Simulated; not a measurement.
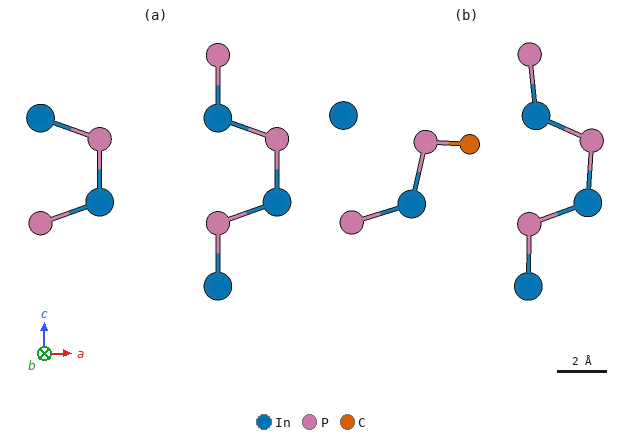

Left: perfect InP. Right: the same region with one point defect, after relaxing the atoms in a supercell of 48 sites. Style: ball-and-stick. Shown: the atoms within 5.4 Å of one point, in a slice 3.4 Å thick across the line of sight, along the b axis.

Level of theory: DFT PBE, scalar-relativistic, plane waves, PAW. (plane-wave cutoff 420 eV; k-point mesh 2 × 2 × 2; occupations gaussian; smearing width 0.01 eV; mesh shifted by (0.5, 0.5, 0.5); collinear spin) The cell is small and the k-mesh coarse, so the numbers are rough. A uniform background neutralises the charged cell. The axes drawn are those of the host's conventional cell.

What kind of defect was made?

An extra carbon atom is put between the host's atoms (an interstitial).

The charge state of the cell is +3.

How does the lattice respond?

The C atom starts with 3 In at 2.72 Å, 6 P at 2.78 to 3.21 Å around its place and ends with 3 P at 1.81 Å. Of the host's atoms, a phosphorus atom moves furthest from its site, by 0.63 Å.

Wall-clock times, where recorded: PBE single point (48 atoms), 33 s on 4 threads of Arm Neoverse V1; PBE relaxation (49 atoms), 11 min on 4 threads of AMD EPYC 7B13 (Zen 3). The times give a sense of scale, and aren't a controlled comparison. The machines were shared, and the program was a development build.
